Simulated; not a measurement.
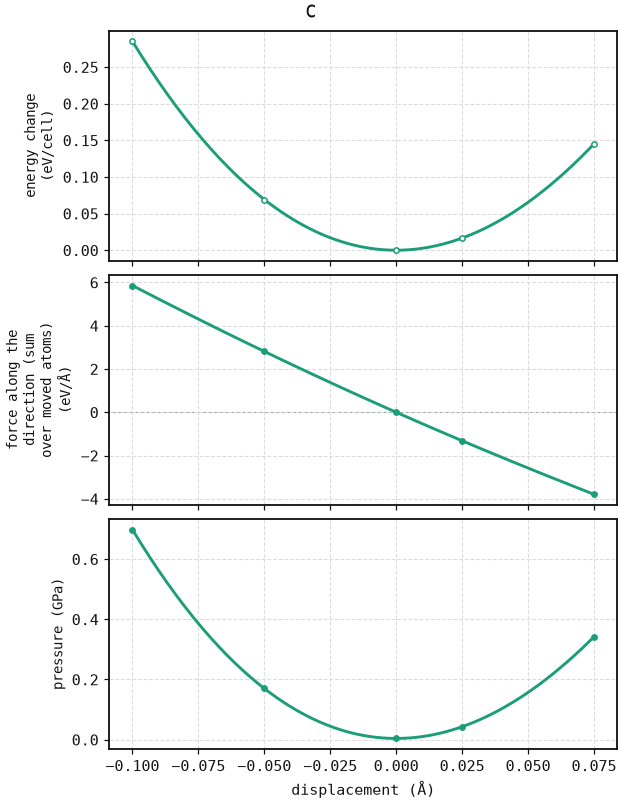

Figure. Energy change, force along the direction (sum over moved atoms) and pressure against displacement for C, space group P-3m1 (No. 164).

The energy rises on both sides of the starting structure, which is therefore the lowest of these points. The energy change is 0.2850 eV/cell at displacement −0.100 Å and 0.1452 eV/cell at 0.075 Å; the lowest computed point is at displacement 0.000 Å (0.0000 eV/cell), and no other minimum shows among the points. The force along the direction (sum over moved atoms) falls from 5.86 eV/Å at displacement −0.100 Å to −3.79 eV/Å at 0.075 Å, and changes sign near 0.000 Å. The pressure goes from 0.698 GPa at displacement −0.100 Å to 0.342 GPa at 0.075 Å, not monotonically, with a low of 0.004 GPa at 0.000 Å.

Method: one atom of a crystal moved along a line, all else fixed, by plane-wave density functional theory with PAW datasets, free energies less that of the undisturbed cell, pressure positive in compression; scalar-relativistic. Level: PBE with D3(BJ), no spin polarisation.

- wave cutoff: 420 eV
- k mesh: 24×24×2
- occupations: Gaussian
- smearing width: 0.15 eV
- k shift: (0, 0, 0) (mesh steps)
- start: relaxed
- moved atom: 1
- direction: (0.7071, −0.7071, 0) (Cartesian unit vector)

Structure:
```xyz
4
Lattice="2.4653 0.0000 0.0000 -1.2326 2.1350 0.0000 0.0000 0.0000 23.9223" Properties=species:S:1:pos:R:3 pbc="T T T"
C     0.0000    0.0000   13.6634
C     0.0000    0.0000   10.2589
C     0.0000    1.4233   10.2584
C     1.2326    0.7117   13.6638
```

Time and hardware: 5 of the runs behind this (PBE+D3(BJ) single point; inputs of 4 atoms) took 6.1 to 45 s of wall time each (median 44 s), on one thread of Intel Xeon 6975P-C (Granite Rapids). Launch command: `dft run input.yaml --threads 1 --pin off --max-ram 2560MiB --backend cpu --events-out ev --progress --plain --runs-dir out`. The hosts were shared with other jobs. The program was a development build.
